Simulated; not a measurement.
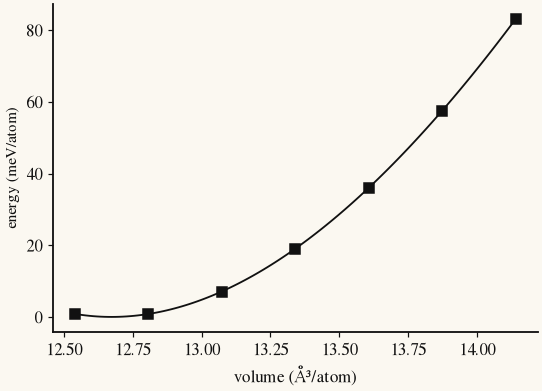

The picture above shows the energy against volume.

Calculation: plane-wave DFT, collinear spins; energies at scaled volumes of the given cell, shape and fractions fixed, counted from the fit's minimum, third-order Birch-Murnaghan fit. Level: LDA, collinear spin.

Question: For which of these solids was it computed?
A. Cr, Cmcm (No. 63)
B. TiNi, Pm-3m (No. 221)
C. NaCrO₂, R-3m (No. 166)

Answer: B, TiNi: energy from 0.81 meV/atom to 83.04 meV/atom, V0 12.67 Å³/atom, B0 190 GPa. The others give: Cr, energy from 0.23 meV/atom to 79.96 meV/atom, V0 11.1 Å³/atom, B0 279 GPa; NaCrO₂, energy from 0.47 meV/atom to 61.20 meV/atom, V0 9.679 Å³/atom, B0 190 GPa.

For Cr, limits of the calculation: the atomic fractions, and in a volume scan the shape, are frozen while scaling, which makes layered, chain and framework solids too stiff.

For NaCrO₂, limits of the calculation: the atomic fractions, and in a volume scan the shape, are frozen while scaling, which makes layered, chain and framework solids too stiff.

Run times: 3 timed runs behind this (LDA equation of state; inputs of 2 to 4 atoms) needed 17 s to 1.9 min of wall time each, on 2 threads of various Arm Neoverse and Intel Xeon processors. The hosts were shared, and the program was a development build.
